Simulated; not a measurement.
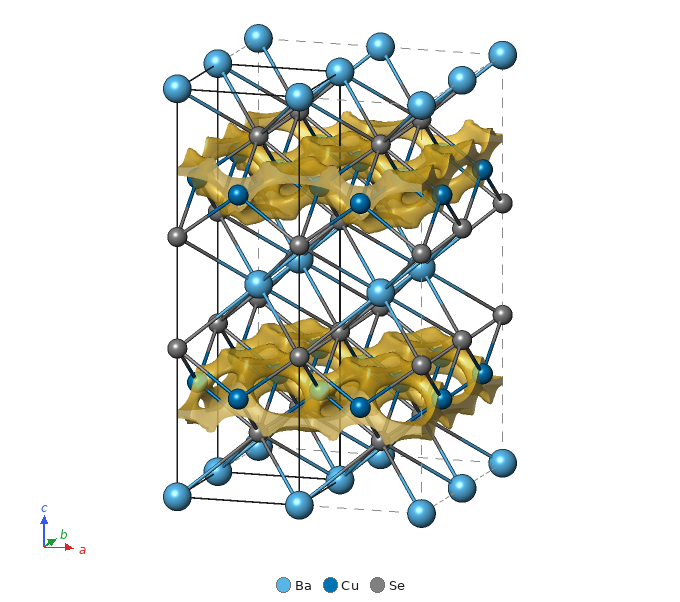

Bond-valence mismatch map for Cu+ in BaCu2Se2 in space group I4/mmm: the yellow surface encloses the points where |V − 1| < 0.2 v.u. (2×2×1 cells, view slightly off an axis). Pale faces close the region where the drawn box cuts it.

At each point the valence sum V of a Cu+ ion is computed from the anions within 5 Å (s = exp((R0 − d)/b), R0 fitted to published crystal structures with b = 0.37 Å; R0: Cu+–Se 1.987 Å). Points too close to the other cations are excluded (2.4 Å from Ba). The other Cu+ ions are ignored. This is an empirical screen for pathways, not an energy calculation.

Source of the atomic positions: the geometry relaxed with DFT, PBE, plane waves, PAW.

Space group I4/mmm (No. 139). a = 4.069 Å, b = 4.069 Å, c = 13.188 Å, α = 90.00°, β = 90.00°, γ = 90.00°
| atom | site | symmetry | x | y | z |
| --- | --- | --- | --- | --- | --- |
| Ba | 2a | 4/mmm | 0.0000 | 0.0000 | 0.0000 |
| Cu | 4d | -4m2 | 0.0000 | 0.5000 | 0.2500 |
| Se | 4e | 4mm | 0.0000 | 0.0000 | 0.3633 |

### How are the low-mismatch regions connected (counting the regions that come within 0.6 Å of a Cu site)?

The regions form a two-dimensional network in layers parallel to (001).

### At which mismatch do paths open?

From a mismatch of about 0.05 v.u. the regions form a two-dimensional network in layers parallel to (001). No third dimension opens below 0.7 v.u. These are grid estimates, good to about 0.1 v.u.

### What is the valence sum at the Cu sites themselves?

0.94 v.u., against the formal 1.

The PBE relaxation behind this (5 atoms in its input) needed 38 s (wall time) on 2 threads of AMD EPYC 7R13 (Zen 3), with a peak memory of 0.73 GiB. Command: `dft run input.yaml --threads 2 --pin off --max-ram 29491MiB --backend cpu --events-out ev --progress --plain --runs-dir out`. The host was shared with other jobs. The program was a development build.
